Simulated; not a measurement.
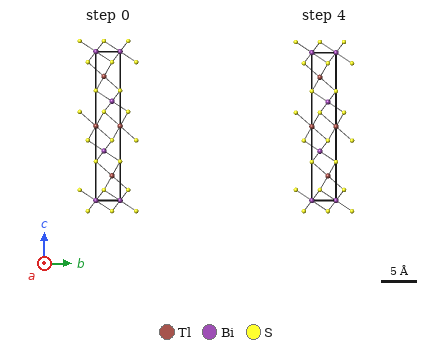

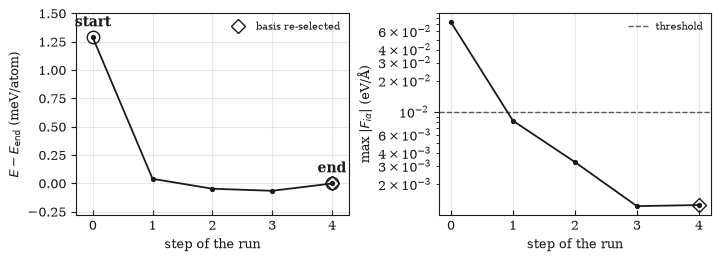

First and last geometry of a relaxation of a crystal of TlBiS$_{2}$ (built on the database type), with the history of the run. Style: ball-and-stick. Shown: the conventional cell (3 times the calculation's cell), along the a axis. Lengths and directions refer to the drawn axes.

Case: structure reported for this formula (R-3m, No. 166).

Level of theory: DFT PBEsol, scalar-relativistic, plane waves, PAW.

The input:
```yaml
crystal:
  lattice:
    - [2.0520489479, 1.1847510124, 7.29067]
    - [-2.0520489479, 1.1847510124, 7.29067]
    - [0.0, -2.3695020249, 7.29067]
  atoms:
    - { symbol: Tl, position: [0.5, 0.5, 0.5] }
    - { symbol: Bi, position: [0.0, 0.0, 0.0] }
    - { symbol: S, position: [0.2624, 0.2624, 0.2624] }
    - { symbol: S, position: [0.7376, 0.7376, 0.7376] }
basis:
  ecutwfc: 420
kpoints:
  mp_grid: { grid: [12, 12, 12] }
hamiltonian:
  xc: pbesol
scf:
  occupations: { method: gaussian, width: 0.01 }
output:
  forces: true
  stress: true
  eigenvalues: true
relax:
  adjacent_minimum: "off"
  f_tol: 0.01
  max_steps: 80
  cell: { stress_tol: 0.05 }
```

Run as
```bash
dft run input.yaml --threads 1 --pin off --max-ram 2560MiB --backend cpu --events-out ev --progress --plain --runs-dir out
```

### Did the run converge, and what did it change?

It converged. Over 3 accepted moves (4 points after the start) the energy falls by 1.3 meV per atom. The largest force component goes from 0.074 to 0.0013 eV/Å. Pressure: −0.60 GPa at the start and 0.01 GPa at the end. At 1 point the geometry stayed and the basis and grid were re-selected for the new cell (energy shift of 0.1 meV per atom at most each time). The largest moves relative to the cell, 0.024 Å, are those of S3 and S4. S4 goes along +c. Bi and Tl stay in place. The volume changes by −1.7 %, with a = b 4.104 → 4.085 Å (−0.5 %), c 21.872 → 21.711 Å (−0.7 %). Near-neighbour distances that change, for instance: Tl1–S3 3.162 → 3.128 Å. The space group stays R-3m (No. 166).

The PBEsol cell relaxation behind this (4 atoms in its input) needed 2 min on one thread of Arm Neoverse V1, with a peak memory of 0.66 GiB. The host was shared, so the time is rough. The program was a development build.
